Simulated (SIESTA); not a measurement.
## A series of single points on Pt

System: Pt (Im-3m, 1 atom in the cell).
Method: Kohn-Sham DFT of a periodic cell, PBE, PseudoDojo 0.4 standard, converted to PSML, no spin polarisation (SIESTA 5.4.2).

The 7 runs differ only in the geometry, by an even scaling of the cell at fixed fractional positions. The structure derives from a Materials Project entry.

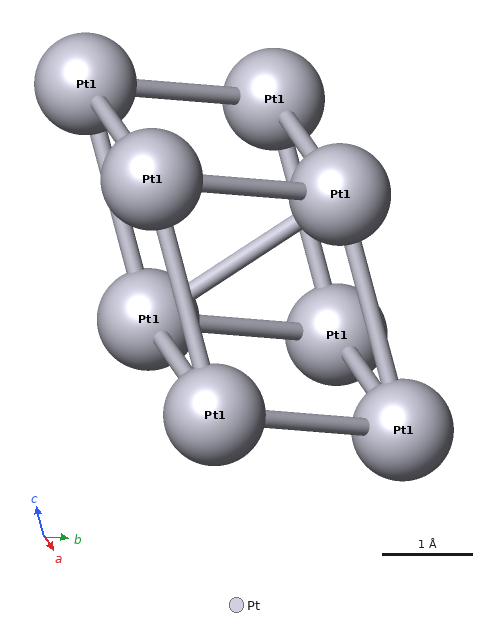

Figure 1. The structure of run 4 (ball-and-stick view of the cell of the calculation, seen at an oblique angle; atoms are numbered from 1 in the order of the input).

**Input of run 4**
```
SystemName                      Pt
SystemLabel                     Pt
NumberOfSpecies                 1
NumberOfAtoms                   1
%block ChemicalSpeciesLabel
  1  78 Pt
%endblock ChemicalSpeciesLabel
%include structure.fdf

%block kgrid.MonkhorstPack
   12   0   0  0.0
    0  12   0  0.0
    0   0  12  0.0
%endblock kgrid.MonkhorstPack
XC.Functional                   GGA
XC.Authors                      PBE
PAO.BasisSize                   DZP
PAO.EnergyShift                 0.002 Ry
Mesh.Cutoff                     800 Ry
OccupationFunction              FD
ElectronicTemperature           0.05 eV
MaxSCFIterations                120
SCF.MustConverge                false
SCF.Mixer.Method                Pulay
SCF.Mixer.Weight                0.25
SCF.Mixer.History               8
SCF.DM.Tolerance                5.0e-05
SCF.H.Tolerance                 1.0e-03 eV
WriteForces                     true
Charge.Mulliken                 end
Charge.Hirshfeld                end
Charge.Voronoi                  end
SaveRho                         true
SaveElectrostaticPotential      true
```

**File structure.fdf of run 4**
```
LatticeConstant                 1.0 Ang
%block LatticeVectors
    -1.5842200000     1.5842200000     1.5842200000
     1.5842200000    -1.5842200000     1.5842200000
     1.5842200000     1.5842200000    -1.5842200000
%endblock LatticeVectors
AtomicCoordinatesFormat         Fractional
%block AtomicCoordinatesAndAtomicSpecies
     0.0000000000     0.0000000000     0.0000000000  1  Pt
%endblock AtomicCoordinatesAndAtomicSpecies
```

Command:
```bash
siesta Pt.fdf > Pt.out 2>&1
```

Run 3 has the same physical settings and fractional positions; its lattice vectors (Å) are:
```
  -1.573587    1.573587    1.573587
   1.573587   -1.573587    1.573587
   1.573587    1.573587   -1.573587
```

**Results, with one run withheld**

| run | volume per atom (Å³) | free energy per atom, from the lowest run given (meV) | pressure (GPa) |
| --- | --- | --- | --- |
| 1 | 14.950 | 53.21 | 18.05 |
| 2 | 15.268 | 23.79 | 11.69 |
| 3 | 15.586 | ? | ? |
| 4 | 15.904 | 0.00 | 0.64 |
| 5 | 16.222 | 3.47 | −3.89 |
| 6 | 16.540 | 15.07 | −7.77 |
| 7 | 16.858 | 34.02 | −11.23 |

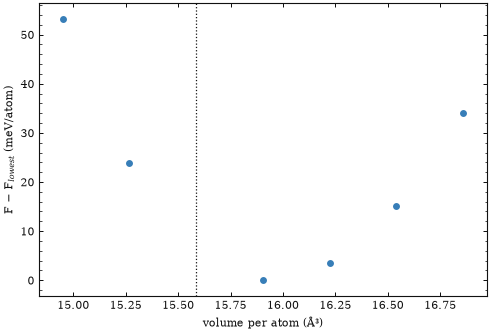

Figure 2. Free energy per atom of the runs given; the dotted line marks run 3.

Estimate the energy of run 3 from the others.

A cubic polynomial in V^(−2/3) (the Birch–Murnaghan form), fitted to the 6 runs given, misses them by at most 0.16 meV per atom. With x = V^(−2/3) − 0.15793 Å⁻², it reads F = 0.071986 + 226.8 x + 1.0669e+06 x² + 4.8343e+06 x³ (meV per atom). At run 3 it gives 6.49 meV per atom, and the run itself gives 6.44. The slope of the fit gives a pressure −dF/dV of 5.81 GPa there, and the run prints 5.94 GPa. The two needn't agree exactly: the fit is approximate, and the printed stress carries an error of its own. The fit has its minimum at 15.949 Å³ per atom, where V d²F/dV² gives 237 GPa: the bulk modulus at this level, since symmetry fixes the shape and the positions.

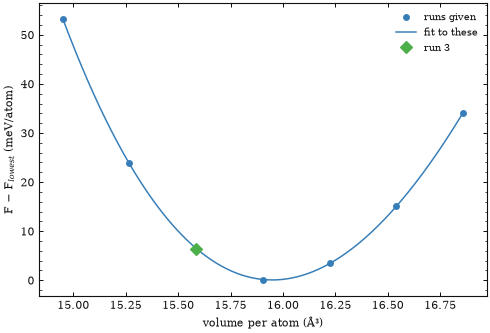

Figure 3. The fit and the withheld run.

**Some lines of the output (run 3)**
```
[...]
outcell: Cell volume (Ang**3)        :     15.5859
stepf: Fermi-Dirac step function
siesta: Etot    =     -3552.290611
siesta: FreeEng =     -3552.296993
        iscf     Eharris(eV)        E_KS(eV)     FreeEng(eV)     dDmax    Ef(eV) dHmax(eV)
siesta: E_KS(eV) =            -3553.0927
siesta: E_KS - E_eggbox =     -3553.0927
siesta: Etot    =     -3553.092700
siesta: FreeEng =     -3553.099001
siesta:         Fermi =      -3.965301
siesta: Cell volume =         15.585924 Ang**3
    Orbital volume contribution        =           1.037986 eV
```

Notes: Points of doubt noted for this run: mulliken charges of long orbitals. Spin–orbit coupling is left out, which matters for Pt. With a small basis of atomic orbitals these values can differ much from converged plane-wave results.

Time and hardware: 7 timed runs behind this (PBE single point) took 60 to 74 s of wall time each (median 65 s), on one thread of Intel Xeon at 2.5 GHz (Skylake/Cascade Lake). The hosts were shared, so the times are rough.
